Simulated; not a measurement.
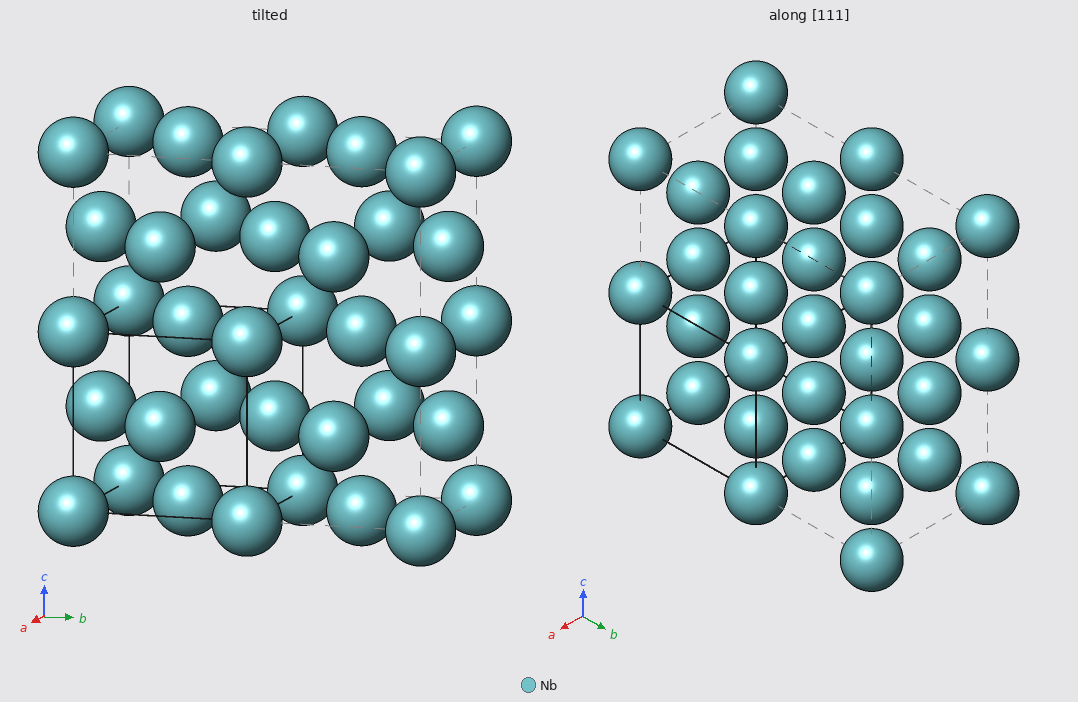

The crystal in a spheres-only representation, seen slightly off an axis and along [111]. The drawing covers 1×2×2 cells, and the solid lines enclose one conventional unit cell. Cell: a = 4.313 Å, b = 4.313 Å, c = 4.313 Å, α = 90.00°, β = 90.00°, γ = 90.00°.

The element is niobium. The symmetry is that of Fm-3m (No. 225), on a face-centred cubic lattice. The structure is of the kind named face-centred cubic (Cu type). The cell holds four atoms. About every Nb there are twelve Nb in a cuboctahedral arrangement at about 3.0 Å.

Origin of the cell: a structure as deposited in the Crystallography Open Database. The cell was then strained or its atoms displaced on purpose. It went into a calculation with the program.

At this level of theory the cell isn't at rest (stretched, at -18 GPa), so its distances can differ from those at equilibrium, the more so the softer the solid.

The run behind this needed 1.2 s (wall time) on one thread of Intel Xeon 6975P-C (Granite Rapids), with a peak memory of 0.35 GiB. The host was shared with other jobs. The program was a development build.
